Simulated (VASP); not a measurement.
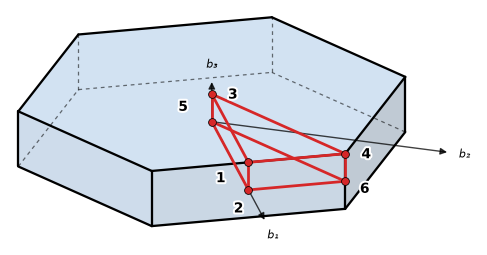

The first Brillouin zone of a primitive hexagonal lattice (hP; extended symbol hP2) is drawn with its special points numbered. Crystal: Te2Mo, a cell listed in the Materials Project, as set up for an electronic-structure calculation. The drawing is computed from the coordinates (standard cell, symmetry found to 0.002 Å).

a = 3.560 Å, b = 3.560 Å, c = 17.524 Å, α = 90.00°, β = 90.00°, γ = 120.00°.

Labels and path follow the convention of Hinuma et al. (2017), as computed by seekpath; the arrows show the directions of the reciprocal primitive vectors b₁, b₂, b₃, in which coordinates are given.

### Which special point is each number?

| no. | label | coordinates |
| --- | --- | --- |
| 1 | L | (1/2, 0, 1/2) |
| 2 | M | (1/2, 0, 0) |
| 3 | A | (0, 0, 1/2) |
| 4 | H | (1/3, 1/3, 1/2) |
| 5 | Γ | (0, 0, 0) |
| 6 | K | (1/3, 1/3, 0) |

Timing: the PBE single point behind this (3 atoms in its input) needed 1.7 min of wall time on one MPI rank of Intel Xeon 6975P-C (Granite Rapids). The command was `mpirun -np 1 vasp_std > vasp.out`. The host was shared with other jobs.
